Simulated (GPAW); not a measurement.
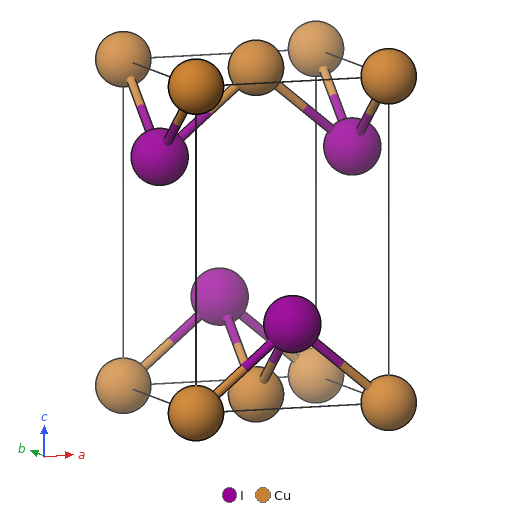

System: CuI, space group P4/nmm (No. 129). The picture shows the conventional cell.

Structure:
```cif
data_structure
_symmetry_space_group_name_H-M 'P 1'
_symmetry_Int_Tables_number 1
_cell_length_a 4.0902
_cell_length_b 4.0902
_cell_length_c 6.5515
_cell_angle_alpha 90.000
_cell_angle_beta 90.000
_cell_angle_gamma 90.000
_cell_volume 109.60
loop_
_atom_site_label
_atom_site_type_symbol
_atom_site_fract_x
_atom_site_fract_y
_atom_site_fract_z
_atom_site_occupancy
I1 I 0.00000 0.50000 0.74303 1
I2 I 0.50000 0.00000 0.25697 1
Cu1 Cu 0.00000 0.00000 0.00000 1
Cu2 Cu 0.50000 0.50000 0.00000 1
```

How it was computed, with GPAW 26.7.0: PAW DFT in plane waves, on a grid or in atomic orbitals, no spin polarisation; energies at scaled volumes of the given cell, shape and fractions fixed, counted from the fit's minimum, third-order Birch-Murnaghan fit. Level: LDA.

- k mesh: 5×5×4
- occupations: Fermi–Dirac
- smearing width: 0.05 eV
- potentials: GPAW PAW data sets (gpaw data 1.2.1)
- wave cutoff: 600 eV
- program settings: basis pw

Predict the energy against volume. The volume takes the values 25.76, 26.30, 26.85, 27.40, 27.95, 28.50, 29.05 Å³/atom.

A third-order Birch–Murnaghan fit gives V0 = 25.81 Å³/atom, B0 = 56.3 GPa and B′ = 5.2. The energy rises from 0.02 meV/atom at volume 25.76 Å³/atom to 55.90 meV/atom at 29.05 Å³/atom.

```tsv
volume (Å³/atom)	energy (meV/atom)
25.76	0.02
26.30	1.62
26.85	6.85
27.40	15.27
27.95	26.48
28.50	40.12
29.05	55.90
```

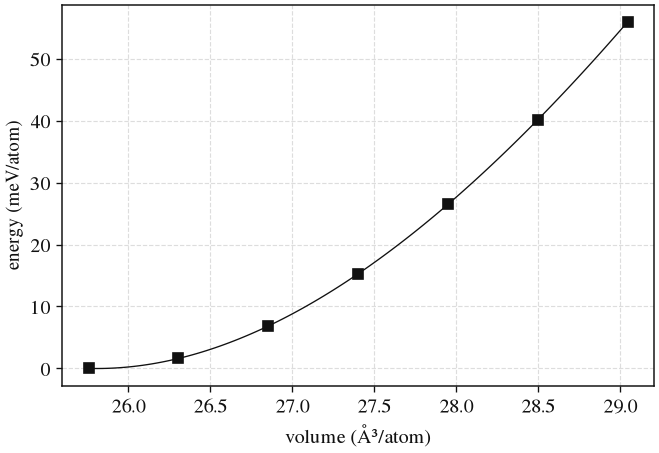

Caveats: the minimum lies near the end of the range; the atomic fractions, and in a volume scan the shape, are frozen while scaling, which makes layered, chain and framework solids too stiff.

Cost: the LDA equation of state behind this (4 atoms in its input) took 5.1 min of wall time on one thread of Arm Neoverse V1. The host was shared with other jobs, which can slow a run.
